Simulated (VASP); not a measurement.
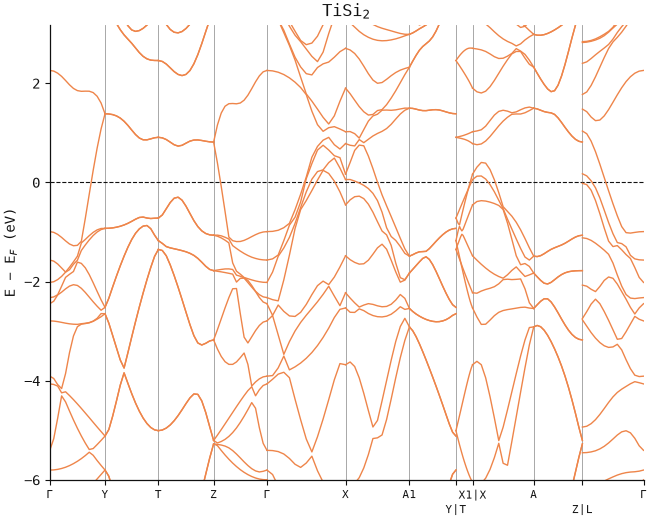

Band structure of TiSi2, space group Fddd, 6 atoms in the primitive cell (a = 5.93 Å, b = 4.89 Å, c = 4.76 Å, α = 75.79°, β = 53.07°, γ = 51.14°). Level of theory: r2SCAN, VASP PAW PBE potentials, release 64 (Ti_sv, Si), no spin polarisation, no spin-orbit coupling, 7×7×7 k mesh, 520 eV cutoff, Fermi-Dirac smearing of 0.05 eV; code VASP 6.6.1. Energies are counted from the Fermi level.

A metal: 4 bands cross the Fermi level along this path. Bands cross the Fermi level on Γ–Y, Z–Γ, Γ–X, X–A1, T–X1, X–A and L–Γ, and not on Y–T, T–Z, A1–Y and A–Z. At Y the nearest levels lie 0.93 eV below and 1.39 eV above the Fermi level.

The PAW data sets were made with another functional. The cell is a database's computed one. In reduced coordinates of the cell that was run, Y is (0.5, 0, 0.5), T is (1, 0.5, 0.5), Z is (0.5, 0.5, 0), X is (0, 0.413, 0.413), A1 is (0.5, 0.244, 0.744), X1 is (1, 0.587, 0.587), A is (0.5, 0.756, 0.256) and L is (0.5, 0.5, 0.5).

Run time: the r2SCAN band structure behind this (6 atoms in its input) took 40 min on one MPI rank of Intel Xeon Platinum 8375C (Ice Lake). Command: `mpirun -np 1 vasp_std > vasp.out`. The host was shared, so the time is rough.
